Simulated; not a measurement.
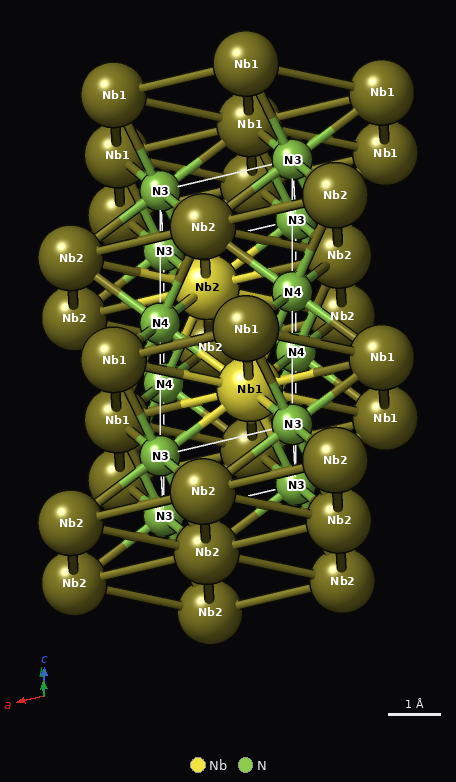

**Figure 1.** The structure as given in the input (ball-and-stick view of the cell of the calculation, seen at an oblique angle; neighbours outside the cell are drawn fainter; atoms are numbered from 1 in the order of the input). Near neighbours in the crystal (not all of them lie inside the picture): Nb has 6 N at 2.21 Å and 6 Nb at 2.99 Å; N has 6 Nb at 2.21 Å.

**Geometry relaxation of NbN (part 1 of 2)**

The run: geometry relaxation of NbN (4 atoms in the cell). Method and program: DFT, LDA, plane waves, PAW, no spin polarisation.

The structure was made by swapping elements on the sites of another compound; it need not be a known phase. Figures and captions count atoms from 1; the log counts them from 0 in places.

## Output
```
Engine: dft, x86_64-unknown-linux-gnu
Pseudopotentials: kind: paw
Pseudopotential: Nb, paw, valence charge 13, recommended cutoff 420 eV (normal), Nb.paw
Pseudopotential: N, paw, valence charge 5, recommended cutoff 420 eV (normal), N.paw
Functional definition: SPW92
  exchange = slater_x
  correlation = pw_c
Crystal: 4 atoms, lattice volume = 42.947 Å³
Basis set: ecut = 420 eV, 835 PW (Γ)
Bands: 22, of which v1, the nominal top of the filled ones, is band 18 counted from 1 (17 counted from 0)
Symmetry: 24 space group operations
Space group: P63/mmc (ITA 194), of the structure as read, at distance tolerance 3.5e-5 Å
k-points: 185 of 2592
Non-local potential: Nb, projectors of the file, l = 0: 3, l = 1: 2, l = 2: 2, l = 3: 1
Non-local potential: N, projectors of the file, l = 0: 2, l = 1: 2, l = 2: 1
PAW form: soft (Blöchl's): semilocal exchange-correlation on the pseudo side does not see the compensation charge
PAW frozen core: Nb, regenerated for the run's functional, and the local potential with it (the file was generated under x = pbe(κ = 0.804, μ = 0.2195149727645171), c = pbe(β = 0.06672455060314922))
PAW frozen core: N, regenerated for the run's functional, and the local potential with it (the file was generated under x = pbe(κ = 0.804, μ = 0.2195149727645171), c = pbe(β = 0.06672455060314922))
PAW one-centre angular grid: Nb, 590 points (default); XC on 64 Gauss nodes
PAW one-centre angular grid: N, 110 points (default); XC on 64 Gauss nodes
Initial density: superposition of atomic densities (neutral atoms: chi_scale 0, normalization atom), corrected by the library's trained network
Initial wavefunctions: pseudopotential atomic-orbital guess
Functional: x = slater, c = lda
SCF iter   1: F=—  HF=-9638.368197 eV  |F-HF|=—  |Δ(HF+E_count)|=         —  Δρ=1.48e-2  dr2=7.11e-2  ethr=1.77e-3  ⟨swp⟩=5.1  Hψ=17807  notcnv=0
preconditioner: auto → Kerker (q_TF=auto, 2.649 Å⁻¹)  [metal: Δε(μ)=0.015 eV  Ē_g=8.888 eV  σ=0.100 eV  W_gap=0.08  n_scr=10 (ndim 8)  ℏωp=25.3 eV  f_vac=0.000  D(μ)=0.70/eV (n_scr^D=2)]
SCF iter   2: F=—  HF=-9638.354302 eV  |F-HF|=—  |Δ(HF+E_count)|=   1.39e-2  Δρ=7.09e-3  dr2=9.28e-3  ethr=1.98e-4  ⟨swp⟩=1.1  Hψ=5570  notcnv=0
SCF iter   3: F=—  HF=-9638.352534 eV  |F-HF|=—  |Δ(HF+E_count)|=   1.77e-3  Δρ=2.95e-3  dr2=2.58e-3  ethr=2.58e-5  ⟨swp⟩=1.0  Hψ=4069  notcnv=0
SCF iter   4: F=—  HF=-9638.351840 eV  |F-HF|=—  |Δ(HF+E_count)|=   6.94e-4  Δρ=5.16e-4  dr2=8.83e-5  ethr=7.16e-6  ⟨swp⟩=2.0  Hψ=5367  notcnv=0
SCF iter   5: F=—  HF=-9638.351818 eV  |F-HF|=—  |Δ(HF+E_count)|=   2.28e-5  Δρ=1.22e-4  dr2=5.46e-6  ethr=2.45e-7  ⟨swp⟩=2.0  Hψ=5912  notcnv=0
SCF iter   6: F=-9638.351817 eV  HF=-9638.351817 eV  |F-HF|=1.89e-8  |Δ(HF+E_count)|=   8.94e-7  Δρ=1.35e-5  dr2=5.60e-8  ethr=2.78e-10  ⟨swp⟩=3.5  Hψ=17940  notcnv=0
SCF 1 converged in 6 iterations: F = -9638.351817 eV  dr2 = 5.60e-8
  greatest PAW one-centre occupation: 0.997 electrons in one spin orbital (limit 2), on the Nb atom at site 1 (counted from 0), in its partial waves of l = 0
relax step   1: F+E_penalty+E_count = -9638.35181678 eV  Δ(F+E_penalty+E_count) = +0.000e0 eV  max|allowed force component| = 6.245e-17 eV/Å  Δτ_max = 0.0000 Å  P = -14.691 GPa  Ω = 42.947 Å³  (6 SCF iters, dr2 threshold 1.00e-7 eV, accepted)
Crystal: 4 atoms, lattice volume = 40.108 Å³
Basis set: ecut = 420 eV, 787 PW (Γ)
Initial density: handed on by an earlier stage of this run
Initial wavefunctions: those handed on with the density
iter 1 solved again at ethr=1.73e-4 eV; its pass at ethr=3.10e-3 eV (dr2=6.24e-2 eV) is discarded
SCF iter   1: F=—  HF=-9638.414296 eV  |F-HF|=—  |Δ(HF+E_count)|=         —  Δρ=1.35e-2  dr2=6.41e-2  ethr=1.73e-4  ⟨swp⟩=1.0  Hψ=25515  notcnv=0
preconditioner: auto → Kerker (q_TF=auto, 2.680 Å⁻¹)  [metal: Δε(μ)=0.054 eV  Ē_g=18.768 eV  σ=0.100 eV  W_gap=0.29  n_scr=10 (ndim 8)  ℏωp=33.2 eV  f_vac=0.000  D(μ)=0.63/eV (n_scr^D=2)]
SCF iter   2: F=—  HF=-9638.399279 eV  |F-HF|=—  |Δ(HF+E_count)|=   1.50e-2  Δρ=3.63e-3  dr2=3.45e-3  ethr=1.73e-4  ⟨swp⟩=2.0  Hψ=6271  notcnv=0
SCF iter   3: F=—  HF=-9638.398779 eV  |F-HF|=—  |Δ(HF+E_count)|=   5.00e-4  Δρ=1.96e-3  dr2=1.10e-3  ethr=9.57e-6  ⟨swp⟩=1.0  Hψ=4072  notcnv=0
SCF iter   4: F=—  HF=-9638.398504 eV  |F-HF|=—  |Δ(HF+E_count)|=   2.75e-4  Δρ=2.94e-4  dr2=3.02e-5  ethr=3.06e-6  ⟨swp⟩=2.1  Hψ=6802  notcnv=0
SCF iter   5: F=—  HF=-9638.398498 eV  |F-HF|=—  |Δ(HF+E_count)|=   6.22e-6  Δρ=5.08e-5  dr2=1.17e-6  ethr=8.39e-8  ⟨swp⟩=2.2  Hψ=6614  notcnv=0
SCF iter   6: F=-9638.398497 eV  HF=-9638.398497 eV  |F-HF|=1.39e-8  |Δ(HF+E_count)|=   2.37e-7  Δρ=1.28e-5  dr2=4.05e-8  ethr=1.11e-9  ⟨swp⟩=5.3  Hψ=17608  notcnv=0
SCF 2 converged in 6 iterations: F = -9638.398497 eV  dr2 = 4.05e-8
relax step   2: F+E_penalty+E_count = -9638.39849728 eV  Δ(F+E_penalty+E_count) = -4.668e-2 eV  max|allowed force component| = 1.110e-16 eV/Å  Δτ_max = 0.0000 Å  P = +9.056 GPa  Ω = 40.108 Å³  energy of the carried Pulay correction = +9.558e-3 eV  (6 SCF iters, dr2 threshold 4.00e-7 eV, accepted)
Crystal: 4 atoms, lattice volume = 41.084 Å³
Basis set: ecut = 420 eV, 799 PW (Γ)
iter 1 solved again at ethr=2.22e-5 eV; its pass at ethr=3.10e-3 eV (dr2=8.01e-3 eV) is discarded
SCF iter   1: F=—  HF=-9638.448540 eV  |F-HF|=—  |Δ(HF+E_count)|=         —  Δρ=5.21e-3  dr2=8.56e-3  ethr=2.22e-5  ⟨swp⟩=1.6  Hψ=25074  notcnv=0
preconditioner: auto → Kerker (q_TF=auto, 2.669 Å⁻¹)  [metal: Δε(μ)=0.015 eV  Ē_g=18.604 eV  σ=0.100 eV  W_gap=0.08  n_scr=10 (ndim 8)  ℏωp=32.8 eV  f_vac=0.000  D(μ)=0.72/eV (n_scr^D=2)]
SCF iter   2: F=—  HF=-9638.446786 eV  |F-HF|=—  |Δ(HF+E_count)|=   1.75e-3  Δρ=2.11e-3  dr2=1.33e-3  ethr=2.22e-5  ⟨swp⟩=2.0  Hψ=5642  notcnv=0
SCF iter   3: F=—  HF=-9638.446573 eV  |F-HF|=—  |Δ(HF+E_count)|=   2.14e-4  Δρ=1.07e-3  dr2=3.94e-4  ethr=3.69e-6  ⟨swp⟩=1.0  Hψ=4070  notcnv=0
SCF iter   4: F=—  HF=-9638.446464 eV  |F-HF|=—  |Δ(HF+E_count)|=   1.09e-4  Δρ=1.53e-4  dr2=7.36e-6  ethr=1.10e-6  ⟨swp⟩=2.7  Hψ=6722  notcnv=0
SCF iter   5: F=-9638.446462 eV  HF=-9638.446462 eV  |F-HF|=1.04e-8  |Δ(HF+E_count)|=   1.57e-6  Δρ=1.85e-5  dr2=7.45e-8  ethr=1.11e-9  ⟨swp⟩=3.6  Hψ=19628  notcnv=0
the search or the solves at the SCF's close seem to have found levels that the self-consistency loop had missed (the run counts 1). By its estimate they hold under 1e-12 electrons; where the run keeps them, the occupations were computed again with them
SCF 3 converged in 5 iterations: F = -9638.446462 eV  dr2 = 7.45e-8
relax step   3: F+E_penalty+E_count = -9638.44646244 eV  Δ(F+E_penalty+E_count) = -4.797e-2 eV  max|allowed force component| = 1.249e-16 eV/Å  Δτ_max = 0.0000 Å  P = -0.092 GPa  Ω = 41.084 Å³  energy of the carried Pulay correction = +6.164e-3 eV  (5 SCF iters, dr2 threshold 4.00e-7 eV, accepted)
Crystal: 4 atoms, lattice volume = 41.079 Å³
iter 1 solved again at ethr=1.84e-7 eV; its pass at ethr=3.10e-3 eV (dr2=6.61e-5 eV) is discarded
SCF iter   1: F=—  HF=-9638.447563 eV  |F-HF|=—  |Δ(HF+E_count)|=         —  Δρ=4.88e-4  dr2=7.20e-5  ethr=1.84e-7  ⟨swp⟩=3.0  Hψ=24612  notcnv=0
preconditioner: auto → Kerker (q_TF=auto, 2.669 Å⁻¹)  [metal: Δε(μ)=0.013 eV  Ē_g=18.615 eV  σ=0.100 eV  W_gap=0.07  n_scr=10 (ndim 8)  ℏωp=32.8 eV  f_vac=0.000  D(μ)=0.67/eV (n_scr^D=2)]
SCF iter   2: F=—  HF=-9638.447552 eV  |F-HF|=—  |Δ(HF+E_count)|=   1.11e-5  Δρ=2.88e-4  dr2=2.52e-5  ethr=1.84e-7  ⟨swp⟩=2.0  Hψ=5021  notcnv=0
SCF iter   3: F=—  HF=-9638.447546 eV  |F-HF|=—  |Δ(HF+E_count)|=   5.92e-6  Δρ=9.97e-5  dr2=4.90e-6  ethr=6.99e-8  ⟨swp⟩=2.6  Hψ=6164  notcnv=0
SCF iter   4: F=-9638.447545 eV  HF=-9638.447545 eV  |F-HF|=2.95e-8  |Δ(HF+E_count)|=   1.24e-6  Δρ=2.40e-5  dr2=1.03e-7  ethr=1.11e-9  ⟨swp⟩=3.0  Hψ=15999  notcnv=0
SCF 4 converged in 4 iterations: F = -9638.447545 eV  dr2 = 1.03e-7
relax step   4: F+E_penalty+E_count = -9638.44754475 eV  Δ(F+E_penalty+E_count) = -1.082e-3 eV  max|allowed force component| = 3.701e-17 eV/Å  Δτ_max = 0.0000 Å  P = -0.061 GPa  Ω = 41.079 Å³  energy of the carried Pulay correction = +6.188e-3 eV  (4 SCF iters, dr2 threshold 4.00e-7 eV, accepted)
Initial wavefunctions: pseudopotential atomic-orbital guess (no wavefunctions were taken with the density)
iter 1 solved again at ethr=2.76e-8 eV; its pass at ethr=3.10e-3 eV (dr2=9.93e-6 eV) is discarded
SCF iter   1: F=—  HF=-9638.442509 eV  |F-HF|=—  |Δ(HF+E_count)|=         —  Δρ=2.55e-4  dr2=4.57e-6  ethr=2.76e-8  ⟨swp⟩=3.0  Hψ=30188  notcnv=0
preconditioner: auto → Kerker (q_TF=auto, 2.669 Å⁻¹)  [metal: Δε(μ)=0.012 eV  Ē_g=18.615 eV  σ=0.100 eV  W_gap=0.07  n_scr=10 (ndim 8)  ℏωp=32.8 eV  f_vac=0.000  D(μ)=0.67/eV (n_scr^D=2)]
SCF iter   2: F=—  HF=-9638.442508 eV  |F-HF|=—  |Δ(HF+E_count)|=   4.60e-7  Δρ=1.28e-4  dr2=9.62e-7  ethr=1.27e-8  ⟨swp⟩=2.0  Hψ=5722  notcnv=0
SCF iter   3: F=—  HF=-9638.442509 eV  |F-HF|=—  |Δ(HF+E_count)|=   5.84e-7  Δρ=4.33e-5  dr2=9.97e-8  ethr=2.67e-9  ⟨swp⟩=1.1  Hψ=4093  notcnv=0
SCF iter   4: F=—  HF=-9638.442509 eV  |F-HF|=—  |Δ(HF+E_count)|=   4.56e-8  Δρ=2.25e-6  dr2=1.60e-9  ethr=2.77e-10  ⟨swp⟩=2.2  Hψ=5261  notcnv=0
SCF iter   5: F=—  HF=-9638.442509 eV  |F-HF|=—  |Δ(HF+E_count)|=  3.58e-10  Δρ=8.04e-7  dr2=2.87e-10  ethr=1.00e-12  ⟨swp⟩=5.0  Hψ=14923  notcnv=0
SCF iter   6: F=-9638.442509 eV  HF=-9638.442509 eV  |F-HF|=1.64e-11  |Δ(HF+E_count)|=  6.37e-11  Δρ=1.97e-7  dr2=1.54e-11  ethr=1.00e-12  ⟨swp⟩=4.0  Hψ=12967  notcnv=0
SCF 5 converged in 6 iterations: F = -9638.442509 eV  dr2 = 1.54e-11
relax step   5: F+E_penalty+E_count = -9638.44250875 eV  Δ(F+E_penalty+E_count) = +5.036e-3 eV  max|allowed force component| = 3.701e-17 eV/Å  Δτ_max = 0.0000 Å  P = -0.255 GPa  Ω = 41.079 Å³  stress off target by 2.77e-1 GPa  SCF on the basis re-selected at this cell (its energy is not comparable with the rows above)  (6 SCF iters)
basis re-selected at this cell: Δ(F+E_penalty+E_count) = +5.036e-3 eV, ΔP = -0.194 GPa vs the last step (what re-selecting the basis moved, of the pressure what is left beyond the Pulay correction that the steps carried, after the strain that the cell walked since its last selection, with what the two solves' SCF thresholds leave and, on support functions, any second-order correction that the steps lacked; it is no measure of the basis error at this ecutwfc). This SCF's stress stands 2.77e-1 GPa from its target on what of the cell is left free (relax.cell.stress_tol is 1.00e-1 GPa) and its largest allowed force component is 3.70e-17 eV/Å (relax.f_tol is 1.00e-2 eV/Å): not within both, so this SCF does not close the relaxation
Crystal: 4 atoms, lattice volume = 41.050 Å³
iter 1 solved again at ethr=2.81e-8 eV; its pass at ethr=3.10e-3 eV (dr2=1.01e-5 eV) is discarded
SCF iter   1: F=—  HF=-9638.442632 eV  |F-HF|=—  |Δ(HF+E_count)|=         —  Δρ=1.47e-4  dr2=8.31e-6  ethr=2.81e-8  ⟨swp⟩=2.6  Hψ=23168  notcnv=0
preconditioner: auto → Kerker (q_TF=auto, 2.669 Å⁻¹)  [metal: Δε(μ)=0.013 eV  Ē_g=18.620 eV  σ=0.100 eV  W_gap=0.07  n_scr=10 (ndim 8)  ℏωp=32.8 eV  f_vac=0.000  D(μ)=0.67/eV (n_scr^D=2)]
SCF iter   2: F=—  HF=-9638.442630 eV  |F-HF|=—  |Δ(HF+E_count)|=   1.95e-6  Δρ=3.52e-5  dr2=3.17e-7  ethr=2.31e-8  ⟨swp⟩=2.0  Hψ=5670  notcnv=0
SCF iter   3: F=-9638.442630 eV  HF=-9638.442630 eV  |F-HF|=4.00e-8  |Δ(HF+E_count)|=   4.40e-8  Δρ=1.89e-5  dr2=9.42e-8  ethr=5.33e-10  ⟨swp⟩=4.0  Hψ=12643  notcnv=0
SCF 6 converged in 3 iterations: F = -9638.442630 eV  dr2 = 9.42e-8
relax step   6: F+E_penalty+E_count = -9638.44262955 eV  Δ(F+E_penalty+E_count) = -1.208e-4 eV  max|allowed force component| = 3.701e-17 eV/Å  Δτ_max = 0.0000 Å  P = -0.002 GPa  Ω = 41.050 Å³  energy of the carried Pulay correction = +9.694e-5 eV  (3 SCF iters, dr2 threshold 1.92e-7 eV, accepted)
iter 1 solved again at ethr=8.05e-9 eV; its pass at ethr=3.10e-3 eV (dr2=2.90e-6 eV) is discarded
SCF iter   1: F=—  HF=-9638.442524 eV  |F-HF|=—  |Δ(HF+E_count)|=         —  Δρ=1.98e-5  dr2=9.69e-8  ethr=8.05e-9  ⟨swp⟩=3.5  Hψ=30837  notcnv=0
SCF iter   2: F=—  HF=-9638.442524 eV  |F-HF|=—  |Δ(HF+E_count)|=   1.31e-8  Δρ=1.16e-5  dr2=3.56e-8  ethr=2.69e-10  ⟨swp⟩=1.0  Hψ=4125  notcnv=0
SCF iter   3: F=—  HF=-9638.442524 eV  |F-HF|=—  |Δ(HF+E_count)|=   9.29e-9  Δρ=3.06e-6  dr2=3.66e-9  ethr=9.89e-11  ⟨swp⟩=2.9  Hψ=7690  notcnv=0
SCF iter   4: F=—  HF=-9638.442524 eV  |F-HF|=—  |Δ(HF+E_count)|=  8.39e-10  Δρ=8.62e-7  dr2=2.93e-10  ethr=1.02e-11  ⟨swp⟩=2.0  Hψ=5716  notcnv=0
SCF iter   5: F=-9638.442524 eV  HF=-9638.442524 eV  |F-HF|=1.64e-11  |Δ(HF+E_count)|=  6.37e-11  Δρ=2.20e-7  dr2=1.54e-11  ethr=1.00e-12  ⟨swp⟩=4.0  Hψ=13239  notcnv=0
SCF 7 converged in 5 iterations: F = -9638.442524 eV  dr2 = 1.54e-11
relax step   7: F+E_penalty+E_count = -9638.44252386 eV  Δ(F+E_penalty+E_count) = +1.057e-4 eV  max|allowed force component| = 4.626e-17 eV/Å  Δτ_max = 0.0000 Å  P = -0.003 GPa  Ω = 41.050 Å³  stress off target by 3.21e-3 GPa  SCF on the basis re-selected at this cell (its energy is not comparable with the rows above)  (5 SCF iters)
```

Time and hardware: the run behind this (4 atoms in its input) took 64 s on one thread of Intel Xeon Platinum 8175M (Skylake/Cascade Lake), with a peak memory of 0.48 GiB. Command: `dft run input.yaml --threads 1 --pin off --max-ram 2560MiB --backend cpu --events-out ev --progress --plain --runs-dir out`. The host was shared, and the program was a development build.
